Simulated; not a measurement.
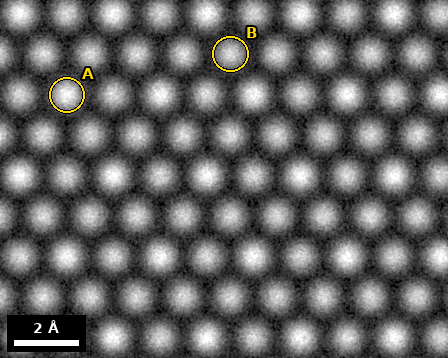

HAADF-like image of Ni3Ge (Pm-3m, No. 221) along [111]. Simulated incoherent Z contrast: every atom adds Z^1.7 spread by a probe of 0.74 Å full width; channelling and multiple scattering are left out. The probe carries 25 % of its weight in a tail 2.5 times as wide. The display is stretched by a gamma of 0.65; percentages refer to the linear signal. Shot noise was added. Structure: the end point of a relaxation with DFT PBE, scalar-relativistic, plane waves, PAW.

```cif
data_structure
_symmetry_space_group_name_H-M 'Pm-3m'
_symmetry_Int_Tables_number 221
_cell_length_a 3.5779
_cell_length_b 3.5779
_cell_length_c 3.5779
_cell_angle_alpha 90.000
_cell_angle_beta 90.000
_cell_angle_gamma 90.000
_cell_volume 45.80
loop_
_atom_site_label
_atom_site_type_symbol
_atom_site_symmetry_multiplicity
_atom_site_Wyckoff_symbol
_atom_site_fract_x
_atom_site_fract_y
_atom_site_fract_z
_atom_site_occupancy
Ni1 Ni 3 c 0.50000 0.00000 0.50000 1
Ge1 Ge 1 a 0.00000 0.00000 0.00000 1
```

**Which atoms make up the marked columns?**

A: Ge (1 Ge per 6.20 Å along the beam; the brightest kind). B: Ni (1 Ni per 6.20 Å along the beam; about 80 % of the brightest peak). Brightness is counted from the darkest point of the image.

Time and hardware: the PBE cell relaxation behind this (4 atoms in its input) took 1.9 min on one thread (processor not recorded). Launch command: `dft run input.yaml --threads 1 --pin off --max-ram 2560MiB --backend cpu --events-out ev --progress --plain --runs-dir out`. The program was a development build.
